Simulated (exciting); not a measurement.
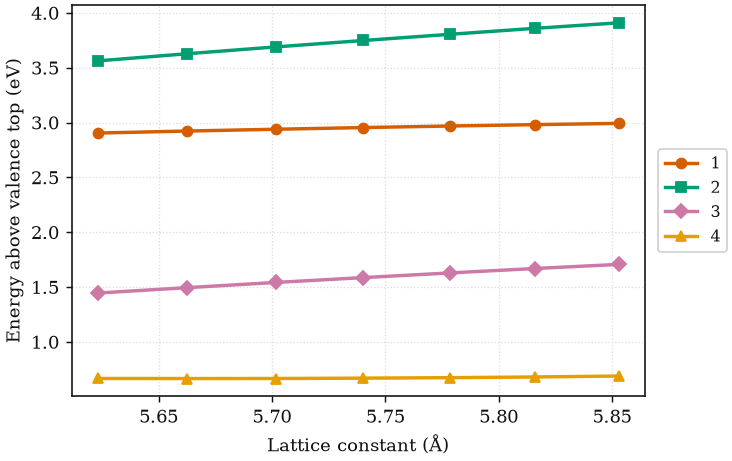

Lowest conduction level at each named k point, counted from the valence-band top at L. The curves are numbered.

System: rocksalt AgBr, space group Fm-3m, 2 atoms in the primitive cell. The cell is scaled uniformly. Level of theory: PBE, all-electron LAPW+lo, shipped species files, valence relativity iora*, no spin polarisation, no spin-orbit coupling, 8×8×8 k mesh, Fermi-Dirac smearing of 0.05 eV; code exciting sodium.

Which curve belongs to which k point: K, L, X and Γ?

1 is K; 2 is L; 3 is X; 4 is Γ. Γ stays within 0.02 eV, X rises by 0.27 eV, K rises by 0.09 eV and L rises by 0.35 eV.

Which of these conduction levels is lowest, and does that change?

The lowest is the one at Γ, over the whole range, so among these points the gap stays indirect.

Spin-orbit coupling is left out, which matters for Br. LDA, GGA and most meta-GGA functionals understate gaps.

Wall-clock times with 2 atoms in the input: PBE single point, 49 s; PBE equation of state (6 runs), 46 to 81 s each. They ran on one thread of Intel Xeon 6975P-C (Granite Rapids). The times give a sense of scale, and aren't a controlled comparison. The hosts were shared with other jobs.
